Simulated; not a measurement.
## Energy of Ga2O3 along a shift of atoms along one path

System: Ga2O3 (10 atoms in the cell).
Method: DFT r2SCAN, scalar-relativistic, plane waves, PAW, no spin polarisation.

The 7 runs differ only in the geometry, by a shift of atoms along one path in a fixed cell. The shift s is measured from run 4: Ga2 moves along the Cartesian direction (0.58, 0.58, 0.58), and Ga1, Ga3 and Ga4 with it in fixed proportion. The structure derives from an entry of the Crystallography Open Database.

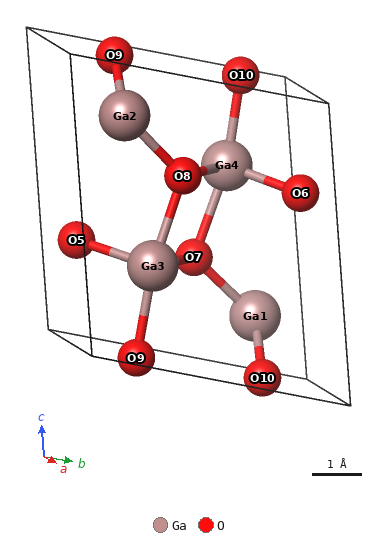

Figure 1. The structure of run 4 (ball-and-stick view of the reduced cell, seen slightly off an axis; atoms are numbered from 1 in the order of the input). An atom can appear more than once, as a periodic image.

## Input of run 4
```yaml
crystal:
  lattice:
    - [6.1278415757, -1.5195305764, 0.0025325578]
    - [6.1278415757, 1.5195305764, 0.0025325578]
    - [-1.388385266, 0.0, 5.6399772456]
  atoms:
    - { symbol: Ga, position: [0.0855980858, 0.099846325, 0.7986256419] }
    - { symbol: Ga, position: [0.9045561382, 0.9188043774, 0.2090479655] }
    - { symbol: Ga, position: [0.6538049872, 0.6680532264, 0.3183134613] }
    - { symbol: Ga, position: [0.3363492368, 0.350597476, 0.6893601461] }
    - { symbol: O, position: [0.164214331, 0.164214331, 0.1091577328] }
    - { symbol: O, position: [0.835785669, 0.835785669, 0.8908422672] }
    - { symbol: O, position: [0.1733419983, 0.1733419983, 0.5635248269] }
    - { symbol: O, position: [0.8266580017, 0.8266580017, 0.4364751731] }
    - { symbol: O, position: [0.4962851429, 0.4962851429, 0.256237361] }
    - { symbol: O, position: [0.5037148571, 0.5037148571, 0.743762639] }
basis:
  ecutwfc: 500
kpoints:
  mp_grid: { grid: [8, 8, 4] }
hamiltonian:
  xc: r2scan
scf:
  occupations: { method: gaussian, width: 0.05 }
output:
  forces: true
  stress: true
  eigenvalues: true
```

Command:
```bash
dft run input.yaml --threads 2 --pin off --max-ram 5120MiB --backend cpu --events-out ev --progress --plain --runs-dir out
```

Lattice vectors (Å) and fractional positions of run 4:
```
   6.127842   -1.519531    0.002533
   6.127842    1.519531    0.002533
  -1.388385    0.000000    5.639977
Ga  0.085598  0.099846  0.798626
Ga  0.904556  0.918804  0.209048
Ga  0.653805  0.668053  0.318313
Ga  0.336349  0.350597  0.689360
O   0.164214  0.164214  0.109158
O   0.835786  0.835786  0.890842
O   0.173342  0.173342  0.563525
O   0.826658  0.826658  0.436475
O   0.496285  0.496285  0.256237
O   0.503715  0.503715  0.743763
```

Run 2 differs from it as follows:
```diff
-    - { symbol: Ga, position: [0.0855980858, 0.099846325, 0.7986256419] }
-    - { symbol: Ga, position: [0.9045561382, 0.9188043774, 0.2090479655] }
-    - { symbol: Ga, position: [0.6538049872, 0.6680532264, 0.3183134613] }
-    - { symbol: Ga, position: [0.3363492368, 0.350597476, 0.6893601461] }
+    - { symbol: Ga, position: [0.0970848245, 0.0780871722, 0.7896730999] }
+    - { symbol: Ga, position: [0.9160428769, 0.8970452246, 0.2000954235] }
+    - { symbol: Ga, position: [0.6652917259, 0.6462940736, 0.3093609193] }
+    - { symbol: Ga, position: [0.3478359755, 0.3288383232, 0.6804076041] }
```

## Results, with one run withheld

```tsv
run	shift s of Ga2 (Å)	free energy per atom, from the lowest run given (meV)	pressure (GPa)	gap on the mesh (eV)	force along the path (eV/Å)
1	−0.1375	26.62	1.30	3.04	5.457
2	−0.0875	?	?	?	?
3	−0.0250	0.00	0.02	3.03	−0.670
4	0.0000	3.35	0.18	3.03	−2.014
5	0.0250	10.08	0.51	3.03	−3.372
6	0.0375	14.73	0.73	3.03	−4.060
7	0.0500	20.23	0.99	3.03	−4.754
```

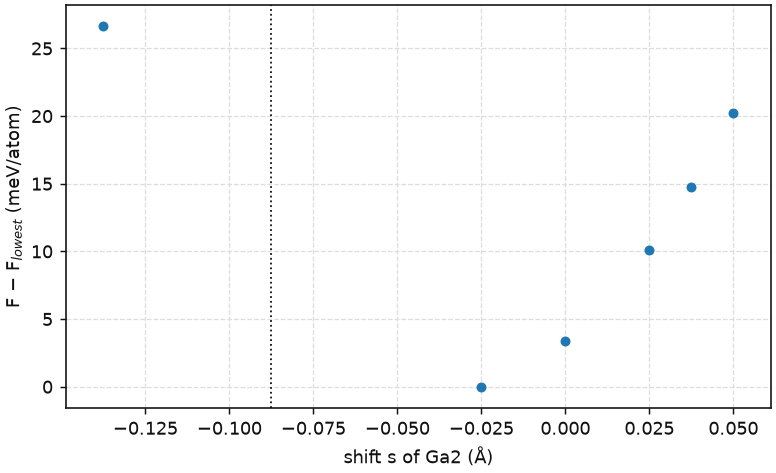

Figure 2. Free energy per atom of the runs given; the dotted line marks run 2.

Estimate the energy of run 2 from the others.

A cubic polynomial in the coordinate, fitted to the 6 runs given, misses them by under 0.01 meV per atom. With x = s + 0.0083, it reads F = 1.8597 + 156.51 x + 2712.1 x² + 134.92 x³ (meV per atom). At run 2 it gives 6.41 meV per atom, and the run itself gives 6.29. The slope of the fit gives a force −dF/ds of 2.705 eV/Å along the path (summed over the atoms that move), and the printed forces give 2.691 eV/Å. The fit has its minimum at s = −0.0372 Å.

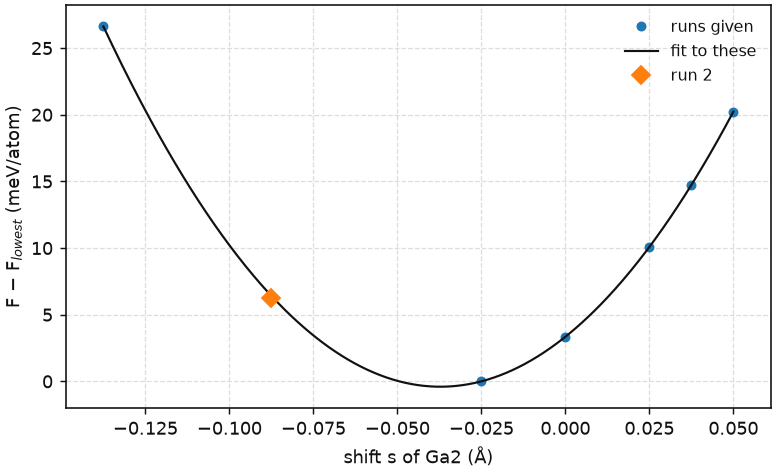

Figure 3. The fit and the withheld run.

## Output, shortened to warnings, some set-up lines, iterations and results (run 2)
```
Basis set: ecut = 500 eV, 2667 PW (Γ), FFT grids on a1−a2, a2, a3, exchange–correlation on 96×192×180 points (64 copies of the dense FFT grid, shifted against one another)
Symmetry: 1 space group operations
k-points: 132 of 256 (time reversal used)
Initial density: superposition of atomic densities (neutral atoms: chi_scale 0, normalization atom), corrected by the library's trained network
[...]
SCF iter   1: F=—  HF=-18577.609635 eV  |F-HF|=—  |Δ(HF+E_count)|=         —  Δρ=1.36e-2  dr2=8.60e-2  dr2_τ=3.99e-1  ethr=1.77e-3  ⟨swp⟩=6.2  Hψ=26583  notcnv=0  defer=66
SCF iter   2: F=—  HF=-18577.775868 eV  |F-HF|=—  |Δ(HF+E_count)|=   1.66e-1  Δρ=6.70e-3  dr2=2.58e-2  dr2_τ=1.00e-3  ethr=9.77e-5  ⟨swp⟩=2.3  Hψ=14978  notcnv=0  defer=524
SCF iter   3: F=—  HF=-18577.775496 eV  |F-HF|=—  |Δ(HF+E_count)|=   3.71e-4  Δρ=3.47e-3  dr2=4.28e-3  dr2_τ=4.97e-4  ethr=2.93e-5  ⟨swp⟩=3.0  Hψ=12886  notcnv=0  defer=260
SCF iter   4: F=—  HF=-18577.775062 eV  |F-HF|=—  |Δ(HF+E_count)|=   4.35e-4  Δρ=5.04e-4  dr2=1.82e-4  dr2_τ=5.69e-5  ethr=4.87e-6  ⟨swp⟩=2.0  Hψ=9244  notcnv=0  defer=260
SCF iter   5: F=—  HF=-18577.775124 eV  |F-HF|=—  |Δ(HF+E_count)|=   6.22e-5  Δρ=1.52e-4  dr2=1.29e-5  dr2_τ=1.74e-6  ethr=2.06e-7  ⟨swp⟩=2.0  Hψ=9242  notcnv=0  defer=260
SCF iter   6: F=—  HF=-18577.775141 eV  |F-HF|=—  |Δ(HF+E_count)|=   1.73e-5  Δρ=4.72e-5  dr2=1.76e-6  dr2_τ=2.42e-7  ethr=1.47e-8  ⟨swp⟩=2.0  Hψ=12412  notcnv=0  defer=260
SCF iter   7: F=—  HF=-18577.775141 eV  |F-HF|=—  |Δ(HF+E_count)|=   5.68e-7  Δρ=1.24e-5  dr2=1.43e-7  dr2_τ=1.01e-8  ethr=2.00e-9  ⟨swp⟩=2.0  Hψ=12325  notcnv=0  defer=260
SCF iter   8: F=-18577.775141 eV  HF=-18577.775141 eV  |F-HF|=2.42e-9  |Δ(HF+E_count)|=   1.10e-7  Δρ=3.80e-6  dr2=1.46e-8  dr2_τ=1.08e-9  ethr=1.14e-10  ⟨swp⟩=7.8  Hψ=27033  …
SCF 1 converged in 8 iterations: F = -18577.775141 eV  dr2 = 1.46e-8
SCF converged after 8 iterations
Free energy (F): -18577.775141 eV
Harris-Foulkes:  -18577.775141 eV  (|F-HF|=2.42e-9)
Internal energy: -18577.775141 eV  (E = F + TS)
E sigma→0 (E₀):  -18577.775141 eV
Fermi energy:    9.203267 eV
--- Per-component energies (eV) ---
  E_band       = -158.708508
  E_kinetic    = 1524.691068
  E_local      = -9131.748567  (includes V_loc(G=0)·N_el)
  E_nonlocal   = 2029.573905
  E_hartree    = 4111.164410
  E_xc         = -683.947832
  E_vxc        = -863.199669  (∫ρ·V_xc dr)
  E_paw        = -9017.055397  (= ΣΔE_a)
  E_vpaw       = -1992.088841  (= ΣTr[D̂ρ^β])
  E_aug_tail   = 0.005976  (compensation charges beyond the density's cutoff)
  E_vtau       = 51.725333  (kinetic-family band-sum trace: ∫τ·v_τ [+ j·A + Jᵃ·Aᵃ] dr)
  E_ewald      = -7407.654780
  E_core_change = -2.803925  (= ΣΔE_core)
  E_smearing   = -0.000000  (= −TS)
  E_closure    = 0.000000  (closes the sum)
  Σ components = -18577.775141   (vs F -18577.775141, Δ=0.00e0)
--- Forces (eV/Å), atoms counted from 1 ---
  atom   1  Ga     0.49408360     0.62576210     0.49348032
  atom   2  Ga     0.41529557     0.45401727     0.59564262
  atom   3  Ga     0.29399966     0.30535170     0.20469884
  atom   4  Ga     0.29529249     0.28396503     0.19903230
  atom   5  O     -0.07807387    -0.26265633    -0.50366894
  atom   6  O     -0.10925362    -0.19975453    -0.56488345
  atom   7  O     -0.17086297    -0.06418114    -0.08437560
  atom   8  O     -0.10537093    -0.09867544    -0.10365231
  atom   9  O     -0.50476364    -0.43872376    -0.11443409
  atom  10  O     -0.53035063    -0.60511013    -0.12184365
  max |Σ_I F_I| component: 5.24e-6 eV/Å
--- Stress (GPa, compression-positive) ---
        0.308937       0.110269       0.069186
        0.110262       0.358210       0.099740
        0.069200       0.099728       0.304472
  P = ⅓ Tr σ = 0.3239 GPa (3.239 kbar)
```

Time and hardware: 7 timed runs behind this (r2SCAN single point; inputs of 10 atoms) needed 33 to 35 s of wall time each (median 34 s), on 2 threads of Intel Xeon 6975P-C (Granite Rapids). The hosts were shared with other jobs. The program was a development build.
